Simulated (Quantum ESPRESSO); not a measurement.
Band-structure run of TiO2 (part 1 of 3)

- system: TiO2 (P4₂/mnm, 6 atoms in the cell)
- method: Kohn-Sham DFT of a periodic cell, PBE, PseudoDojo 0.4.1 SR PBE standard, no spin polarisation (Quantum ESPRESSO 7.5)

The structure derives from a Materials Project entry.

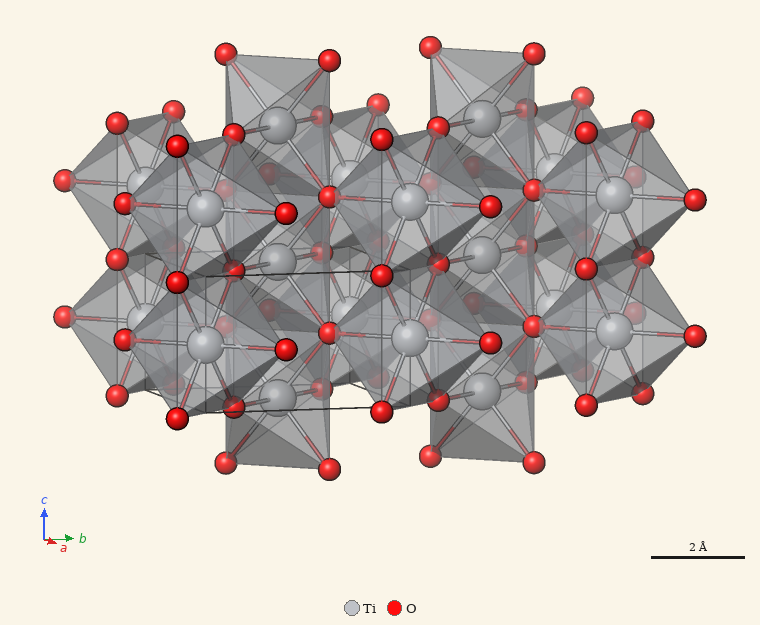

Figure 1. The structure (polyhedral view of the cell of the calculation, repeated 1 × 2 × 2, seen slightly off an axis; polyhedra are completed across the faces of the cell).

### Results in brief

```csv
quantity,value
outcome,converged
space group (tolerance 0.01 Å),P4₂/mnm (136)
electrons treated,48
free energy,−5039.8446 eV
Fermi energy,10.039 eV
gap on the k-point mesh,1.88 eV
gap on the band path,1.88 eV
pressure,3.62 GPa
largest force (length of the vector),0.019 eV/Å
hardware,"1 thread of Arm Neoverse V1, 24 GiB of memory available, shared host"
wall time,7.1 min
peak memory,0.21 GiB
```

### Input file
```
&CONTROL
  calculation = 'scf'
  prefix = 'pwscf'
  outdir = './tmp'
  pseudo_dir = './pseudo'
  tprnfor = .true.
  tstress = .true.
  disk_io = 'low'
/
&SYSTEM
  ibrav = 0
  nat = 6
  ntyp = 2
  ecutwfc = 84
  nbnd = 33
  occupations = 'smearing'
  smearing = 'fd'
  degauss = 0.00367493
/
&ELECTRONS
  conv_thr = 1.2d-09
  electron_maxstep = 120
  mixing_beta = 0.5
/
ATOMIC_SPECIES
Ti    47.8670 Ti.upf
O     15.9990 O.upf
CELL_PARAMETERS angstrom
   4.5998373239    0.0000000000    0.0000000000
   0.0000000000    4.5998373239    0.0000000000
   0.0000000000    0.0000000000    2.9592135600
ATOMIC_POSITIONS angstrom
Ti     0.0000000000    0.0000000000    1.4796067800
Ti     2.2999186620    2.2999186620    0.0000000000
O      1.3998285662    1.3998285662    1.4796067800
O      0.9000900958    3.6997472281    0.0000000000
O      3.6997472281    0.9000900958    0.0000000000
O      3.2000087577    3.2000087577    1.4796067800
K_POINTS automatic
6 6 9 0 0 0
```

### File pp_density.in
```
&INPUTPP
  prefix = 'pwscf'
  outdir = './tmp'
  filplot = 'density.dat'
  plot_num = 0
/
&PLOT
  nfile = 1
  filepp(1) = 'density.dat'
  iflag = 3
  output_format = 6
  fileout = 'density.cube'
/
```

### File pp_potential.in
```
&INPUTPP
  prefix = 'pwscf'
  outdir = './tmp'
  filplot = 'potential.dat'
  plot_num = 11
/
&PLOT
  nfile = 1
  filepp(1) = 'potential.dat'
  iflag = 3
  output_format = 6
  fileout = 'potential.cube'
/
```

### File pp_elf.in
```
&INPUTPP
  prefix = 'pwscf'
  outdir = './tmp'
  filplot = 'elf.dat'
  plot_num = 8
/
&PLOT
  nfile = 1
  filepp(1) = 'elf.dat'
  iflag = 3
  output_format = 6
  fileout = 'elf.cube'
/
```

### File bands.in
```
&CONTROL
  calculation = 'bands'
  prefix = 'pwscf'
  outdir = './tmp'
  pseudo_dir = './pseudo'
  disk_io = 'low'
  verbosity = 'high'
/
&SYSTEM
  ibrav = 0
  nat = 6
  ntyp = 2
  ecutwfc = 84
  nbnd = 33
  occupations = 'smearing'
  smearing = 'fd'
  degauss = 0.00367493
/
&ELECTRONS
  conv_thr = 1d-08
  electron_maxstep = 120
  mixing_beta = 0.5
  diago_full_acc = .true.
/
ATOMIC_SPECIES
Ti    47.8670 Ti.upf
O     15.9990 O.upf
CELL_PARAMETERS angstrom
   4.5998373239    0.0000000000    0.0000000000
   0.0000000000    4.5998373239    0.0000000000
   0.0000000000    0.0000000000    2.9592135600
ATOMIC_POSITIONS angstrom
Ti     0.0000000000    0.0000000000    1.4796067800
Ti     2.2999186620    2.2999186620    0.0000000000
O      1.3998285662    1.3998285662    1.4796067800
O      0.9000900958    3.6997472281    0.0000000000
O      3.6997472281    0.9000900958    0.0000000000
O      3.2000087577    3.2000087577    1.4796067800
K_POINTS crystal
60
 0.0000000000  0.0000000000  0.0000000000 1
 0.0000000000  0.1250000000  0.0000000000 1
 0.0000000000  0.2500000000  0.0000000000 1
 0.0000000000  0.3750000000  0.0000000000 1
 0.0000000000  0.5000000000  0.0000000000 1
 0.1250000000  0.5000000000  0.0000000000 1
 0.2500000000  0.5000000000  0.0000000000 1
 0.3750000000  0.5000000000  0.0000000000 1
 0.5000000000  0.5000000000  0.0000000000 1
 0.4285714286  0.4285714286  0.0000000000 1
 0.3571428571  0.3571428571  0.0000000000 1
 0.2857142857  0.2857142857  0.0000000000 1
 0.2142857143  0.2142857143  0.0000000000 1
 0.1428571429  0.1428571429  0.0000000000 1
 0.0714285714  0.0714285714  0.0000000000 1
 0.0000000000  0.0000000000  0.0000000000 1
 0.0000000000  0.0000000000  0.0625000000 1
 0.0000000000  0.0000000000  0.1250000000 1
 0.0000000000  0.0000000000  0.1875000000 1
 0.0000000000  0.0000000000  0.2500000000 1
 0.0000000000  0.0000000000  0.3125000000 1
 0.0000000000  0.0000000000  0.3750000000 1
 0.0000000000  0.0000000000  0.4375000000 1
 0.0000000000  0.0000000000  0.5000000000 1
 0.0000000000  0.1000000000  0.5000000000 1
 0.0000000000  0.2000000000  0.5000000000 1
 0.0000000000  0.3000000000  0.5000000000 1
 0.0000000000  0.4000000000  0.5000000000 1
 0.0000000000  0.5000000000  0.5000000000 1
 0.1000000000  0.5000000000  0.5000000000 1
 0.2000000000  0.5000000000  0.5000000000 1
 0.3000000000  0.5000000000  0.5000000000 1
 0.4000000000  0.5000000000  0.5000000000 1
 0.5000000000  0.5000000000  0.5000000000 1
 0.4285714286  0.4285714286  0.5000000000 1
 0.3571428571  0.3571428571  0.5000000000 1
 0.2857142857  0.2857142857  0.5000000000 1
 0.2142857143  0.2142857143  0.5000000000 1
 0.1428571429  0.1428571429  0.5000000000 1
 0.0714285714  0.0714285714  0.5000000000 1
 0.0000000000  0.0000000000  0.5000000000 1
 0.0000000000  0.5000000000  0.0000000000 1
 0.0000000000  0.5000000000  0.0555555556 1
 0.0000000000  0.5000000000  0.1111111111 1
 0.0000000000  0.5000000000  0.1666666667 1
 0.0000000000  0.5000000000  0.2222222222 1
 0.0000000000  0.5000000000  0.2777777778 1
 0.0000000000  0.5000000000  0.3333333333 1
 0.0000000000  0.5000000000  0.3888888889 1
 0.0000000000  0.5000000000  0.4444444444 1
 0.0000000000  0.5000000000  0.5000000000 1
 0.5000000000  0.5000000000  0.0000000000 1
 0.5000000000  0.5000000000  0.0625000000 1
 0.5000000000  0.5000000000  0.1250000000 1
 0.5000000000  0.5000000000  0.1875000000 1
 0.5000000000  0.5000000000  0.2500000000 1
 0.5000000000  0.5000000000  0.3125000000 1
 0.5000000000  0.5000000000  0.3750000000 1
 0.5000000000  0.5000000000  0.4375000000 1
 0.5000000000  0.5000000000  0.5000000000 1
```

Launched with:
```bash
OMP_NUM_THREADS=1 pw.x -in pw.in > pw.out
OMP_NUM_THREADS=1 pp.x -in pp_density.in > pp_density.out
OMP_NUM_THREADS=1 pp.x -in pp_potential.in > pp_potential.out
OMP_NUM_THREADS=1 pp.x -in pp_elf.in > pp_elf.out
OMP_NUM_THREADS=1 pw.x -in bands.in > bands.out
```

### The program's output
```
This program is part of the open-source Quantum ESPRESSO suite
     for quantum simulation of materials; please cite
         "P. Giannozzi et al., J. Phys.:Condens. Matter 21 395502 (2009);
         "P. Giannozzi et al., J. Phys.:Condens. Matter 29 465901 (2017);
         "P. Giannozzi et al., J. Chem. Phys. 152 154105 (2020);
          URL
     in publications or presentations arising from this work. More details at

     Message from routine setup:
     using ibrav=0 with symmetry is DISCOURAGED, use correct ibrav instead

     G-vector sticks info
     --------------------
     sticks:   dense  smooth     PW     G-vecs:    dense   smooth      PW
     Sum        2025    2025    593                43961    43961    6889

     Using Slab Decomposition

     bravais-lattice index     =            0
     lattice parameter (alat)  =       8.6924  a.u.
     unit-cell volume          =     422.5303 (a.u.)^3
     number of atoms/cell      =            6
     number of atomic types    =            2
     number of electrons       =        48.00
     number of Kohn-Sham states=           33
     kinetic-energy cutoff     =      84.0000  Ry
     charge density cutoff     =     336.0000  Ry
     scf convergence threshold =      1.2E-09
     mixing beta               =       0.5000
     number of iterations used =            8  plain     mixing
     Exchange-correlation= PBE
                           (   1   4   3   4   0   0   0)

     celldm(1)=   8.692433  celldm(2)=   0.000000  celldm(3)=   0.000000
     celldm(4)=   0.000000  celldm(5)=   0.000000  celldm(6)=   0.000000

     crystal axes: (cart. coord. in units of alat)
               a(1) = (   1.000000   0.000000   0.000000 )
               a(2) = (   0.000000   1.000000   0.000000 )
               a(3) = (   0.000000   0.000000   0.643330 )

     reciprocal axes: (cart. coord. in units 2 pi/alat)
               b(1) = (  1.000000  0.000000  0.000000 )
               b(2) = (  0.000000  1.000000  0.000000 )
               b(3) = (  0.000000  0.000000  1.554412 )

     PseudoPot. # 1 for Ti read from file:
     Ti.upf
     Pseudo is Norm-conserving + core correction, Zval = 12.0
     Generated using ONCVPSP code by D. R. Hamann
     Using radial grid of 1586 points,  6 beta functions with:
                l(1) =   0
                l(2) =   0
                l(3) =   1
                l(4) =   1
                l(5) =   2
                l(6) =   2

     PseudoPot. # 2 for O  read from file:
     O.upf
     Pseudo is Norm-conserving + core correction, Zval =  6.0
     Generated using ONCVPSP code by D. R. Hamann
     Using radial grid of  936 points,  5 beta functions with:
                l(1) =   0
                l(2) =   0
                l(3) =   1
                l(4) =   1
                l(5) =   2

     atomic species   valence    mass     pseudopotential
     Ti               12.00    47.86700     Ti( 1.00)
     O                 6.00    15.99900     O ( 1.00)

     16 Sym. Ops., with inversion, found ( 8 have fractional translation)

   Cartesian axes

     site n.     atom                  positions (alat units)
         1        Ti     tau(   1) = (   0.0000000   0.0000000   0.3216650  )
         2        Ti     tau(   2) = (   0.5000000   0.5000000   0.0000000  )
         3        O      tau(   3) = (   0.3043213   0.3043213   0.3216650  )
         4        O      tau(   4) = (   0.1956787   0.8043213   0.0000000  )
         5        O      tau(   5) = (   0.8043213   0.1956787   0.0000000  )
         6        O      tau(   6) = (   0.6956787   0.6956787   0.3216650  )

     number of k points=    50  Fermi-Dirac smearing, width (Ry)=  0.0037
                       cart. coord. in units 2pi/alat
        k(    1) = (   0.0000000   0.0000000   0.0000000), wk =   0.0061728
        k(    2) = (   0.0000000   0.0000000   0.1727125), wk =   0.0123457
        k(    3) = (   0.0000000   0.0000000   0.3454249), wk =   0.0123457
        k(    4) = (   0.0000000   0.0000000   0.5181374), wk =   0.0123457
        k(    5) = (   0.0000000   0.0000000   0.6908498), wk =   0.0123457
        k(    6) = (   0.0000000   0.1666667   0.0000000), wk =   0.0246914
        k(    7) = (   0.0000000   0.1666667   0.1727125), wk =   0.0493827
        k(    8) = (   0.0000000   0.1666667   0.3454249), wk =   0.0493827
        k(    9) = (   0.0000000   0.1666667   0.5181374), wk =   0.0493827
        k(   10) = (   0.0000000   0.1666667   0.6908498), wk =   0.0493827
        k(   11) = (   0.0000000   0.3333333   0.0000000), wk =   0.0246914
        k(   12) = (   0.0000000   0.3333333   0.1727125), wk =   0.0493827
        k(   13) = (   0.0000000   0.3333333   0.3454249), wk =   0.0493827
        k(   14) = (   0.0000000   0.3333333   0.5181374), wk =   0.0493827
        k(   15) = (   0.0000000   0.3333333   0.6908498), wk =   0.0493827
        k(   16) = (   0.0000000  -0.5000000   0.0000000), wk =   0.0123457
        k(   17) = (   0.0000000  -0.5000000   0.1727125), wk =   0.0246914
        k(   18) = (   0.0000000  -0.5000000   0.3454249), wk =   0.0246914
        k(   19) = (   0.0000000  -0.5000000   0.5181374), wk =   0.0246914
        k(   20) = (   0.0000000  -0.5000000   0.6908498), wk =   0.0246914
        k(   21) = (   0.1666667   0.1666667   0.0000000), wk =   0.0246914
        k(   22) = (   0.1666667   0.1666667   0.1727125), wk =   0.0493827
        k(   23) = (   0.1666667   0.1666667   0.3454249), wk =   0.0493827
        k(   24) = (   0.1666667   0.1666667   0.5181374), wk =   0.0493827
        k(   25) = (   0.1666667   0.1666667   0.6908498), wk =   0.0493827
        k(   26) = (   0.1666667   0.3333333   0.0000000), wk =   0.0493827
        k(   27) = (   0.1666667   0.3333333   0.1727125), wk =   0.0987654
        k(   28) = (   0.1666667   0.3333333   0.3454249), wk =   0.0987654
        k(   29) = (   0.1666667   0.3333333   0.5181374), wk =   0.0987654
        k(   30) = (   0.1666667   0.3333333   0.6908498), wk =   0.0987654
        k(   31) = (   0.1666667  -0.5000000   0.0000000), wk =   0.0246914
        k(   32) = (   0.1666667  -0.5000000   0.1727125), wk =   0.0493827
        k(   33) = (   0.1666667  -0.5000000   0.3454249), wk =   0.0493827
        k(   34) = (   0.1666667  -0.5000000   0.5181374), wk =   0.0493827
        k(   35) = (   0.1666667  -0.5000000   0.6908498), wk =   0.0493827
        k(   36) = (   0.3333333   0.3333333   0.0000000), wk =   0.0246914
        k(   37) = (   0.3333333   0.3333333   0.1727125), wk =   0.0493827
        k(   38) = (   0.3333333   0.3333333   0.3454249), wk =   0.0493827
        k(   39) = (   0.3333333   0.3333333   0.5181374), wk =   0.0493827
        k(   40) = (   0.3333333   0.3333333   0.6908498), wk =   0.0493827
        k(   41) = (   0.3333333  -0.5000000   0.0000000), wk =   0.0246914
        k(   42) = (   0.3333333  -0.5000000   0.1727125), wk =   0.0493827
        k(   43) = (   0.3333333  -0.5000000   0.3454249), wk =   0.0493827
        k(   44) = (   0.3333333  -0.5000000   0.5181374), wk =   0.0493827
        k(   45) = (   0.3333333  -0.5000000   0.6908498), wk =   0.0493827
        k(   46) = (  -0.5000000  -0.5000000   0.0000000), wk =   0.0061728
        k(   47) = (  -0.5000000  -0.5000000   0.1727125), wk =   0.0123457
        k(   48) = (  -0.5000000  -0.5000000   0.3454249), wk =   0.0123457
        k(   49) = (  -0.5000000  -0.5000000   0.5181374), wk =   0.0123457
        k(   50) = (  -0.5000000  -0.5000000   0.6908498), wk =   0.0123457

     Dense  grid:    43961 G-vectors     FFT dimensions: (  54,  54,  36)

     Initial potential from superposition of free atoms

     starting charge      47.9968, renormalised to      48.0000
     Starting wfcs are   36 randomized atomic wfcs

     Self-consistent Calculation

     iteration #  1     ecut=    84.00 Ry     beta= 0.50
     Davidson diagonalization with overlap
     ethr =  1.00E-02,  avg # of iterations =  2.0

     total energy              =    -369.27747902 Ry
     estimated scf accuracy    <       2.82504105 Ry

     iteration #  2     ecut=    84.00 Ry     beta= 0.50
     Davidson diagonalization with overlap
     ethr =  5.89E-03,  avg # of iterations =  4.5

     total energy              =    -368.16880736 Ry
     estimated scf accuracy    <      11.93199189 Ry

     iteration #  3     ecut=    84.00 Ry     beta= 0.50
     Davidson diagonalization with overlap
     ethr =  5.89E-03,  avg # of iterations =  3.1

     total energy              =    -370.45218306 Ry
     estimated scf accuracy    <       0.45532078 Ry

     iteration #  4     ecut=    84.00 Ry     beta= 0.50
     Davidson diagonalization with overlap
     ethr =  9.49E-04,  avg # of iterations =  2.1

     total energy              =    -370.37972913 Ry
     estimated scf accuracy    <       0.21352126 Ry

     iteration #  5     ecut=    84.00 Ry     beta= 0.50
     Davidson diagonalization with overlap
     ethr =  4.45E-04,  avg # of iterations =  1.5

     total energy              =    -370.42142414 Ry
     estimated scf accuracy    <       0.00317191 Ry

     iteration #  6     ecut=    84.00 Ry     beta= 0.50
     Davidson diagonalization with overlap
     ethr =  6.61E-06,  avg # of iterations =  4.7

     total energy              =    -370.42062806 Ry
     estimated scf accuracy    <       0.00391218 Ry

     iteration #  7     ecut=    84.00 Ry     beta= 0.50
     Davidson diagonalization with overlap
     ethr =  6.61E-06,  avg # of iterations =  3.0

     total energy              =    -370.42180539 Ry
     estimated scf accuracy    <       0.00101564 Ry

     iteration #  8     ecut=    84.00 Ry     beta= 0.50
     Davidson diagonalization with overlap
     ethr =  2.12E-06,  avg # of iterations =  1.1

     total energy              =    -370.42173189 Ry
     estimated scf accuracy    <       0.00043801 Ry

     iteration #  9     ecut=    84.00 Ry     beta= 0.50
     Davidson diagonalization with overlap
     ethr =  9.13E-07,  avg # of iterations =  1.1

     total energy              =    -370.42174123 Ry
     estimated scf accuracy    <       0.00006562 Ry

     iteration # 10     ecut=    84.00 Ry     beta= 0.50
     Davidson diagonalization with overlap
     ethr =  1.37E-07,  avg # of iterations =  1.8

     total energy              =    -370.42174352 Ry
     estimated scf accuracy    <       0.00000629 Ry

     iteration # 11     ecut=    84.00 Ry     beta= 0.50
     Davidson diagonalization with overlap
     ethr =  1.31E-08,  avg # of iterations =  5.0

     total energy              =    -370.42174583 Ry
     estimated scf accuracy    <       0.00000548 Ry

     iteration # 12     ecut=    84.00 Ry     beta= 0.50
     Davidson diagonalization with overlap
     ethr =  1.14E-08,  avg # of iterations =  1.8

     total energy              =    -370.42174643 Ry
     estimated scf accuracy    <       0.00000010 Ry

     iteration # 13     ecut=    84.00 Ry     beta= 0.50
     Davidson diagonalization with overlap
     ethr =  2.17E-10,  avg # of iterations =  5.1

     total energy              =    -370.42174651 Ry
     estimated scf accuracy    <       0.00000010 Ry

     iteration # 14     ecut=    84.00 Ry     beta= 0.50
     Davidson diagonalization with overlap
     ethr =  2.14E-10,  avg # of iterations =  1.0

     total energy              =    -370.42174650 Ry
     estimated scf accuracy    <       0.00000003 Ry

     iteration # 15     ecut=    84.00 Ry     beta= 0.50
     Davidson diagonalization with overlap
     ethr =  5.96E-11,  avg # of iterations =  4.1

     total energy              =    -370.42174651 Ry
     estimated scf accuracy    <          3.0E-09 Ry

     iteration # 16     ecut=    84.00 Ry     beta= 0.50
     Davidson diagonalization with overlap
     ethr =  6.18E-12,  avg # of iterations =  2.0

     total energy              =    -370.42174651 Ry
     estimated scf accuracy    <          1.6E-09 Ry

     iteration # 17     ecut=    84.00 Ry     beta= 0.50
     Davidson diagonalization with overlap
     ethr =  3.37E-12,  avg # of iterations =  1.4

     End of self-consistent calculation

          k = 0.0000 0.0000 0.0000 (  5521 PWs)   bands (ev):

   -47.7778 -47.7610 -24.1068 -24.1068 -23.9443 -23.9443 -23.9024 -23.8690
    -9.0308  -7.8649  -7.1335  -7.1335   3.3520   3.7705   4.2180   5.3044
     5.3044   6.5577   6.5577   7.1236   8.3935   8.6474   8.6474   9.1119
    10.9958  11.2779  11.5316  11.6341  11.6341  13.5318  13.6987  15.7191
    15.7191

          k = 0.0000 0.0000 0.1727 (  5489 PWs)   bands (ev):

   -47.7727 -47.7568 -24.0932 -24.0932 -23.9549 -23.9419 -23.9419 -23.9243
    -8.9029  -7.7925  -7.1938  -7.1938   3.5301   3.9046   4.3593   5.1615
     5.1615   6.7560   6.8129   6.8129   7.8906   8.4022   8.4022   9.0508
    11.2961  11.3975  11.4530  11.7897  11.7897  13.5991  13.7149  15.5349
    15.5349

          k = 0.0000 0.0000 0.3454 (  5484 PWs)   bands (ev):

   -47.7593 -47.7464 -24.0857 -24.0621 -24.0576 -24.0576 -23.9370 -23.9370
    -8.5612  -7.6231  -7.3458  -7.3458   4.0024   4.2461   4.7746   5.0214
     5.0214   5.9816   6.9054   7.2410   7.2410   7.7980   7.7980   8.7687
    11.3581  11.6157  11.8267  12.1526  12.1526  13.3120  14.1127  15.2405
    15.2405

          k = 0.0000 0.0000 0.5181 (  5488 PWs)   bands (ev):

   -47.7436 -47.7351 -24.2301 -24.2157 -24.0128 -24.0128 -23.9353 -23.9353
    -8.1172  -7.5175  -7.5175  -7.4773   4.5344   4.5962   5.0979   5.0979
     5.3458   5.4357   6.0283   7.0665   7.0665   7.5421   7.5421   8.1320
    11.4856  11.8542  12.2723  12.5295  12.5295  12.8762  14.4406  15.1165
    15.1170

          k = 0.0000 0.0000 0.6908 (  5524 PWs)   bands (ev):

   -47.7319 -47.7290 -24.3206 -24.3158 -23.9746 -23.9746 -23.9430 -23.9430
    -7.7162  -7.6289  -7.6289  -7.4869   4.6306   4.6629   5.3455   5.3455
     5.3759   5.5986   6.2880   6.4540   6.4540   7.2376   7.6717   7.6717
    11.8584  12.1579  12.3603  12.4036  12.7546  12.7546  14.5856  14.7650
    15.1356

          k = 0.0000 0.1667 0.0000 (  5485 PWs)   bands (ev):
```
